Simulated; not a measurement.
Convergence test: the smearing width is varied and all else is held.
System: TlSbTe₂ (R-3m, 4 atoms in the cell).
Method: DFT PBE, scalar-relativistic, plane waves, PAW; cutoff 420 eV, 6×6×6 k-mesh, Gaussian smearing.
ΔE is the free energy less its value at the smallest setting, 0.01 eV.
Dashed lines or grey bands mark the tolerance: 1 meV/atom.
The atoms sit off their equilibrium sites.
Values: 0.4 eV, 0.2 eV, 0.1 eV, 0.05 eV and 0.01 eV.

Q: How do the results converge (to 1 meV/atom)?

A: The free energy is within 1 meV/atom of the smallest setting's value from 0.2 eV down. It is off by −2.1 meV/atom at 0.4 eV. The free energy falls with the width because it holds the −TS term of the fractional occupations.

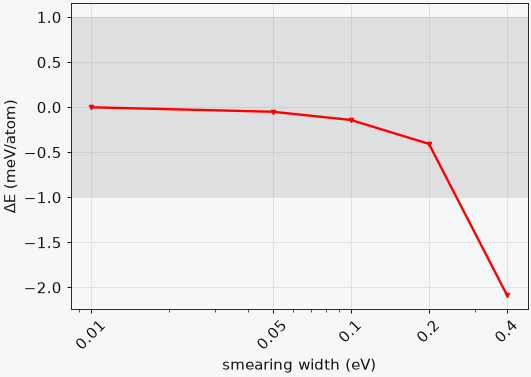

Run times: 5 timed runs behind this (PBE single point; inputs of 4 atoms) needed 4.5 to 5 s of wall time each (median 5 s), on 2 threads (processor not recorded). The program was a development build.
